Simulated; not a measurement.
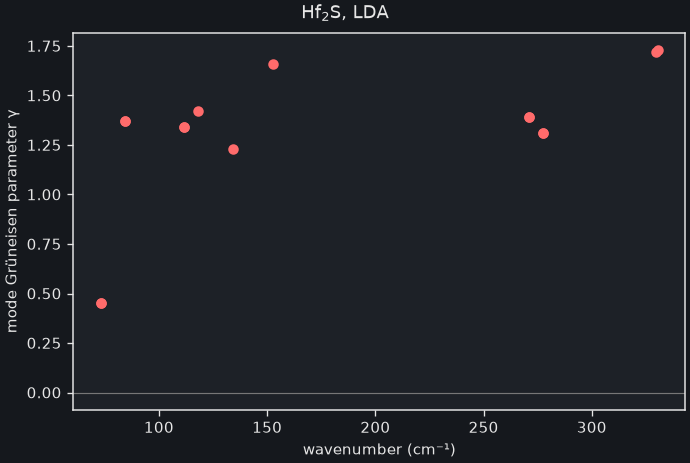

Calculation: mode Grüneisen parameters, minus d ln(frequency) over d ln(volume), from cells at 0.98 and 1.02 times the rest volume with shape and atoms relaxed, modes matched by rank; plane waves with PAW datasets, Γ-centred k mesh. Level: LDA, no spin polarisation.

wave cutoff 420 eV; k mesh 12×12×4; occupations Fermi–Dirac; smearing width 0.15 eV; phonon method linear response; q mesh 1×1×1.

The given structure:
```yaml
crystal:
  lattice:
    - [3.31283, 0.00000, 0.00000]
    - [-1.65641, 2.86899, 0.00000]
    - [0.00000, 0.00000, 11.60632]
  atoms:
    - { symbol: Hf, position: [0.66667, 0.33333, 0.89883] }
    - { symbol: Hf, position: [0.33333, 0.66667, 0.39883] }
    - { symbol: Hf, position: [0.66667, 0.33333, 0.60117] }
    - { symbol: Hf, position: [0.33333, 0.66667, 0.10117] }
    - { symbol: S, position: [0.00000, 0.00000, 0.75000] }
    - { symbol: S, position: [0.00000, 0.00000, 0.25000] }
```

Figure. Mode Grüneisen parameters against frequency for Hf₂S, space group P6_3/mmc (No. 194).

They run from 0.45 to 1.73; none is negative, so every mode shown stiffens under compression.

Limits of the calculation: metal sensitive to the k mesh.

Wall time of the runs: LDA fixed-volume relaxation (2 runs, 6 atoms), 55 to 65 s each; LDA cell relaxation (6 atoms), 77 s; LDA phonon run (3 runs), 5.7 to 7.4 min each. They ran on 2 threads of Intel Xeon Platinum 8259CL (Skylake/Cascade Lake) or Intel Xeon Platinum 8375C (Ice Lake). Each time covers all that its run computed. The hosts were shared, so the times are rough. The program was a development build.
